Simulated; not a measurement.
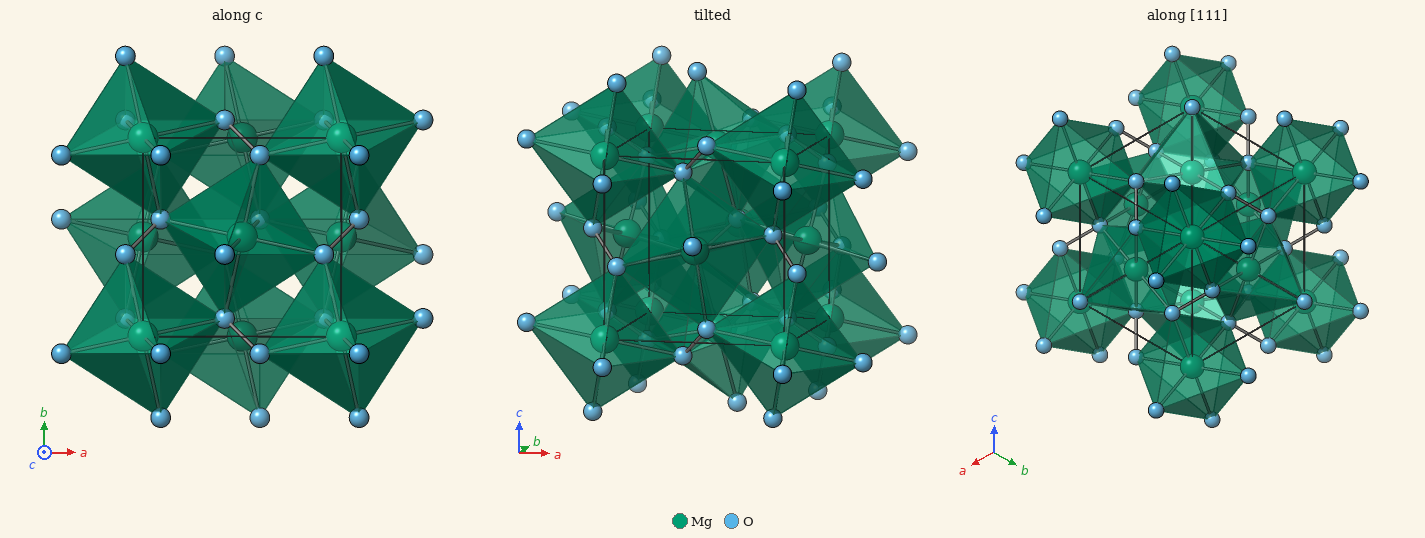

Polyhedral drawing of the structure, looking along the c axis, slightly off an axis and along [111]. The conventional unit cell is outlined; an atom on or near a face, edge or corner is repeated at each equivalent position. A few atoms beyond the faces are included.

What structure is drawn here?

Chemical formula MgO$_{2}$. The structure has Pa-3 (No. 205) symmetry and a primitive cubic lattice. Its structure type: pyrite. The cell comprises 4 formula units: 4 Mg, 8 O. With all contacts inside bonding distance counted, the coordination numbers are Mg 6 and O 4.

Starting structure: a structure listed in the Materials Project. The geometry was optimised with DFT r2SCAN, scalar-relativistic, plane waves, PAW.

The r2SCAN cell relaxation behind this (12 atoms in its input) took 3.1 min of wall time on 2 threads of Intel Xeon 6975P-C (Granite Rapids), with a peak memory of 1 GiB. The host was shared, and the program was a development build.
